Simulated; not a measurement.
# NaScO2: biaxial against axial strain, part 2 of 2

Aim: for NaScO2, strain the cell in the xy plane and along z independently.

DFT PBEsol, scalar-relativistic, plane waves, PAW. The steps go on from the part before.

**9. Point p = 0.000, q = 0.080**

input.yaml

```yaml
crystal:
  lattice:
    - [1.5830007733, 0.9139459226, 5.8571964]
    - [-1.5830007733, 0.9139459226, 5.8571964]
    - [0.0, -1.8278918452, 5.8571964]
  atoms:
    - { symbol: Na, position: [0.5, 0.5, 0.5] }
    - { symbol: Sc, position: [0.0, 0.0, 0.0] }
    - { symbol: O, position: [0.262, 0.262, 0.262] }
    - { symbol: O, position: [0.738, 0.738, 0.738] }
basis:
  ecutwfc: 420
kpoints:
  mp_grid: { grid: [9, 9, 9] }
hamiltonian:
  xc: pbesol
scf:
  occupations: { method: gaussian, width: 0.05 }
output:
  forces: true
  stress: true
  eigenvalues: true
```

Launch:

```sh
dft run input.yaml --threads 1 --pin off --max-ram 1228MiB --backend cpu --events-out ev --progress --plain --runs-dir out
```

Standard output (excerpt; [...] marks lines left out):

```text
Warning: RAYON_NUM_THREADS=1 ignored (pool sized by the plan → 1); use --threads N
[...]
Pseudopotentials: kind: paw
Pseudopotential: Na, paw, valence charge 9, recommended cutoff 420 eV (normal), Na.paw
Pseudopotential: Sc, paw, valence charge 11, recommended cutoff 420 eV (normal), Sc.paw
Pseudopotential: O, paw, valence charge 6, recommended cutoff 420 eV (normal), O.paw
Functional definition: PBEsol
[...]
Crystal: 4 atoms, lattice volume = 50.844 Å³
Basis set: ecut = 420 eV, 991 PW (Γ), FFT grids on a1−a3, a2−a3, a3, exchange–correlation on 48×48×90 points (8 copies of the dense FFT grid, shifted against one another)
Bands: 20, of which v1, the nominal top of the filled ones, is band 16 counted from 1 (15 counted from 0)
Symmetry: 12 space group operations
Space group: R-3m (ITA 166), of the structure as read, at distance tolerance 3.7e-5 Å
k-points: 85 of 729
[...]
SCF iter   6: F=-4715.079335 eV  HF=-4715.079335 eV  |F-HF|=1.82e-9  |Δ(HF+E_count)|=   2.64e-6  Δρ=7.82e-6  dr2=1.54e-8  ethr=3.13e-10  ⟨swp⟩=3.1  Hψ=6790  notcnv=0
[...]
SCF converged after 6 iterations
Free energy (F): -4715.079335 eV
[...]
E sigma→0 (E₀):  -4715.079335 eV
Fermi energy:    7.854126 eV
[...]
--- Forces (eV/Å), atoms counted from 1 ---
  atom   1  Na    -0.00000000    -0.00000000     0.00000000
  atom   2  Sc     0.00000000     0.00000000     0.00000000
  atom   3  O      0.00000000     0.00000000     1.75093912
  atom   4  O      0.00000000    -0.00000000    -1.75093912
[...]
--- Stress (GPa, compression-positive) ---
       -7.434632       0.000000      -0.000000
       -0.000000      -7.434632      -0.000000
        0.000000      -0.000000     -21.787237
  P = ⅓ Tr σ = -12.2188 GPa (-122.188 kbar)
--- Band table (eV; the first three rows and the last of 85) ---
  k-point 0: bands = ["-42.8233", "-41.1716", "-19.9603", "-19.6613", "-19.6613", "-14.9091", "-14.8712", "-14.8712", "-9.8635", "-8.9963", "2.8310", "4.7267", "4.7267", "5.6596", "6.1996", "6.1996", "10.4179", "10.7143", "10.7143", "11.0506"]
[...]
```

Wall time 2.7 s (1 thread of an x86-64 CPU, shared host); peak memory 0.48 GiB.

**10. Changing settings: xc_grid 2, hubbard.sites [{species: Sc, l: d, u_eff: 8.0}], hubbard.double_counting amf, accuracy low, ecutwfc left out**

input.yaml: that of step 9 with these lines changed.

```diff
@@ -11,3 +11,3 @@
 basis:
-  ecutwfc: 420
+  xc_grid: 2
 kpoints:
@@ -16,2 +16,3 @@
   xc: pbesol
+  hubbard: { sites: [{ species: Sc, l: d, u_eff: 8.0 }], double_counting: amf }
 scf:
@@ -20,3 +21,4 @@
   forces: true
+  eigenvalues: true
   stress: true
-  eigenvalues: true
+accuracy: low
```

Launch:

```sh
dft run input.yaml --threads 1 --pin off --max-ram 1228MiB --backend cpu --events-out ev --progress --plain --runs-dir out
```

Standard output (excerpt; [...] marks lines left out):

```text
Warning: RAYON_NUM_THREADS=1 ignored (pool sized by the plan → 1); use --threads N
[...]
Na: projections on atomic orbitals take those of the free atom [He] 2s2 2p6 3s1, of charge +0.00 (hamiltonian.pseudopotentials.projection_atoms); the dataset's partial waves leave at most 1.8e-8 of an orbital's norm unspanned inside its sphere
Sc: projections on atomic orbitals take those of the free atom [Ne] 3s2 3p6 3d1 4s2, of charge +0.00 (hamiltonian.pseudopotentials.projection_atoms); the dataset's partial waves leave at most 3.7e-7 of an orbital's norm unspanned inside its sphere
O: projections on atomic orbitals take those of the free atom [He] 2s2 2p4, of charge +0.00 (hamiltonian.pseudopotentials.projection_atoms); the dataset's partial waves leave at most 1.9e-8 of an orbital's norm unspanned inside its sphere
[...]
[... 1 set-up line as earlier in the session ...]
[...]
SCF converged after 9 iterations
Free energy (F): -4715.184270 eV
[...]
E sigma→0 (E₀):  -4715.184270 eV
Fermi energy:    8.046787 eV
[...]
DFT+U double counting: amf (around mean field; hamiltonian.hubbard.double_counting)
--- Forces (eV/Å), atoms counted from 1 ---
  atom   1  Na     0.00000000     0.00000000     0.00000000
  atom   2  Sc    -0.00000000     0.00000000    -0.00000000
  atom   3  O     -0.00000000     0.00000000     1.75047680
  atom   4  O      0.00000000    -0.00000000    -1.75047680
[...]
--- Stress (GPa, compression-positive) ---
       -7.307267       0.000000       0.000000
        0.000000      -7.307267      -0.000000
        0.000000      -0.000000     -21.844736
  P = ⅓ Tr σ = -12.1531 GPa (-121.531 kbar)
--- Band table (eV; the first three rows and the last of 85) ---
  k-point 0: bands = ["-42.8393", "-41.0624", "-19.8666", "-19.5595", "-19.5595", "-14.9264", "-14.8874", "-14.8874", "-9.8615", "-8.9929", "2.9206", "4.6174", "4.6174", "5.6620", "6.1984", "6.1984", "10.4944", "11.1380", "11.1380", "11.3879"]
[...]
Occupation matrices written to <dir>
```

Run time: 4.9 s. Hardware: 1 thread of an x86-64 CPU, shared host; peak memory 0.52 GiB.

```csv
run,ending,energy change,pressure (GPa),gap (eV),force (eV/Å),cycles,time
step 9,converged,0,-12.2,3.31,1.75,6,2.7 s
variant,converged,-26.2 meV/atom (U changed: no physical gain or loss),-12.2,3.70,1.75,9,4.9 s
```

Changing the Hubbard U moves the energy by -26.2 meV/atom, and the gap on the mesh goes from 3.31 to 3.70 eV. The U term adds an energy of its own, so the shift says nothing about which run is better. U shifts the shell's levels, filled ones down and empty ones up, which widens the gap here. Cost: 9 SCF cycles against 6, 4.9 s against 2.7 s.

**11. At p = 0.080, q = -0.080**

input.yaml: that of step 9 with these lines changed.

```diff
@@ -2,5 +2,5 @@
   lattice:
-    - [1.5830007733, 0.9139459226, 5.8571964]
-    - [-1.5830007733, 0.9139459226, 5.8571964]
-    - [0.0, -1.8278918452, 5.8571964]
+    - [1.7096408352, 0.9870615964, 4.9894636]
+    - [-1.7096408352, 0.9870615964, 4.9894636]
+    - [0.0, -1.9741231928, 4.9894636]
   atoms:
```

Launch:

```sh
dft run input.yaml --threads 1 --pin off --max-ram 1228MiB --backend cpu --events-out ev --progress --plain --runs-dir out
```

Standard output (excerpt; [...] marks lines left out):

```text
Warning: RAYON_NUM_THREADS=1 ignored (pool sized by the plan → 1); use --threads N
[...]
[... 5 set-up lines as earlier in the session ...]
[...]
Crystal: 4 atoms, lattice volume = 50.519 Å³
Basis set: ecut = 420 eV, 989 PW (Γ), FFT grids on a1−a3, a2−a3, a3, exchange–correlation on 48×48×72 points (8 copies of the dense FFT grid, shifted against one another)
Bands: 20, of which v1, the nominal top of the filled ones, is band 16 counted from 1 (15 counted from 0)
[... 2 set-up lines as earlier in the session ...]
k-points: 85 of 729
[...]
SCF iter   6: F=-4714.790457 eV  HF=-4714.790456 eV  |F-HF|=1.78e-8  |Δ(HF+E_count)|=   1.82e-6  Δρ=8.89e-6  dr2=1.49e-8  ethr=3.13e-10  ⟨swp⟩=3.0  Hψ=6718  notcnv=0
[...]
SCF converged after 6 iterations
Free energy (F): -4714.790457 eV
[...]
E sigma→0 (E₀):  -4714.790457 eV
Fermi energy:    8.111528 eV
[...]
--- Forces (eV/Å), atoms counted from 1 ---
  atom   1  Na    -0.00000000     0.00000000    -0.00000000
  atom   2  Sc     0.00000000     0.00000000     0.00000000
  atom   3  O     -0.00000000     0.00000000     0.88293842
  atom   4  O      0.00000000    -0.00000000    -0.88293842
[...]
--- Stress (GPa, compression-positive) ---
      -22.148463       0.000000       0.000000
        0.000000     -22.148463      -0.000000
        0.000000      -0.000000       0.595254
  P = ⅓ Tr σ = -14.5672 GPa (-145.672 kbar)
--- Band table (eV; the first three rows and the last of 85) ---
  k-point 0: bands = ["-42.4785", "-41.4038", "-20.2442", "-19.9294", "-19.9294", "-14.6473", "-14.5306", "-14.5306", "-9.7327", "-8.6645", "3.2755", "4.1875", "4.1875", "6.0718", "6.0718", "6.3821", "10.3945", "10.4212", "10.4212", "11.7920"]
[...]
```

It took 2.5 s on 1 thread of an x86-64 CPU, shared host; peak memory 0.48 GiB.

**12. Point p = 0.080, q = 0.000**

input.yaml: that of step 11 with these lines changed.

```diff
@@ -2,5 +2,5 @@
   lattice:
-    - [1.7096408352, 0.9870615964, 4.9894636]
-    - [-1.7096408352, 0.9870615964, 4.9894636]
-    - [0.0, -1.9741231928, 4.9894636]
+    - [1.7096408352, 0.9870615964, 5.42333]
+    - [-1.7096408352, 0.9870615964, 5.42333]
+    - [0.0, -1.9741231928, 5.42333]
   atoms:
```

Launch:

```sh
dft run input.yaml --threads 1 --pin off --max-ram 1228MiB --backend cpu --events-out ev --progress --plain --runs-dir out
```

Standard output (excerpt; [...] marks lines left out):

```text
[...]
SCF converged after 6 iterations
Free energy (F): -4714.650842 eV
[...]
E sigma→0 (E₀):  -4714.650842 eV
Fermi energy:    7.055071 eV
[...]
--- Forces (eV/Å), atoms counted from 1 ---
  atom   1  Na     0.00000000     0.00000000     0.00000000
  atom   2  Sc    -0.00000000    -0.00000000     0.00000000
  atom   3  O      0.00000000    -0.00000000     1.44197370
  atom   4  O     -0.00000000     0.00000000    -1.44197370
[...]
--- Stress (GPa, compression-positive) ---
      -23.507824       0.000000       0.000000
        0.000000     -23.507824       0.000000
        0.000000       0.000000     -10.571272
  P = ⅓ Tr σ = -19.1956 GPa (-191.956 kbar)
--- Band table (eV; the first three rows and the last of 85) ---
  k-point 0: bands = ["-43.5122", "-42.5266", "-21.3002", "-21.0479", "-21.0479", "-15.6381", "-15.5693", "-15.5693", "-10.4113", "-9.5999", "2.5295", "3.6659", "3.6659", "5.2266", "5.2266", "5.3302", "9.2358", "9.4188", "9.4188", "10.1919"]
[...]
```

Wall time 3.2 s (1 thread of an x86-64 CPU, shared host); peak memory 0.48 GiB.

**13. All points together**

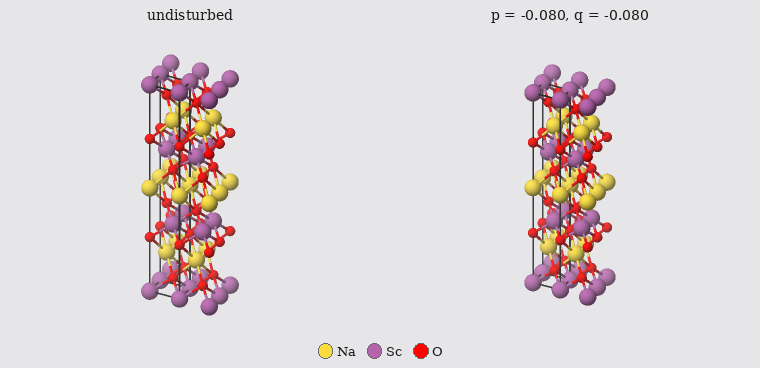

The undisturbed cell and the costliest point of the scan, at one scale, with neighbouring cells.

Energy above the undisturbed cell in meV/atom; points alike by symmetry are filled in, and a dash was not computed:

```
 p \ q  -0.080  -0.040  0.000  0.040  0.080
-0.080   262.2       –  139.5      –  163.5
-0.040       –       –      –      –      –
 0.000    20.1       –    0.0      –   82.8
 0.040       –       –      –      –      –
 0.080   155.0       –  189.9      –      –
```

Pressure in GPa:

```csv
p \ q,-0.080,-0.040,0.000,0.040,0.080
-0.080,48.3,–,26.1,–,10.7
-0.040,–,–,–,–,–
0.000,5.5,–,-5.2,–,-12.2
0.040,–,–,–,–,–
0.080,-14.6,–,-19.2,–,–
```

Gap on the mesh in eV:

| p \ q | -0.080 | -0.040 | 0.000 | 0.040 | 0.080 |
| --- | --- | --- | --- | --- | --- |
| -0.080 | 4.13 | – | 3.64 | – | 3.03 |
| -0.040 | – | – | – | – | – |
| 0.000 | 4.04 | – | 3.76 | – | 3.31 |
| 0.040 | – | – | – | – | – |
| 0.080 | 3.46 | – | 3.41 | – | – |

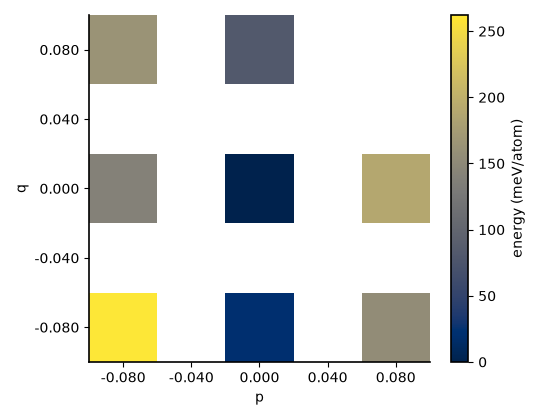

The energy map; blank cells were not computed.

**14. Results**

This closing draws on all 2 parts.

| quantity | value |
| --- | --- |
| highest point | 262.2 meV/atom at (p, q) = (-0.080, -0.080) |
| lowest point away from the origin | 20.1 meV/atom at (0.000, -0.080) |
| step 6, run with occupations.method cold, occupations.width 0.2 (against step 5) | 0.0 meV/atom |
| step 10, run with xc_grid 2, hubbard.sites [{species: Sc, l: d, u_eff: 8.0}], hubbard.double_counting amf, accuracy low, ecutwfc left out (against step 9) | -26.2 meV/atom; the gap on the mesh goes from 3.31 to 3.70 eV |

In words: No computed point lies below the origin. The gap on the mesh runs from 3.03 to 4.13 eV over the map.
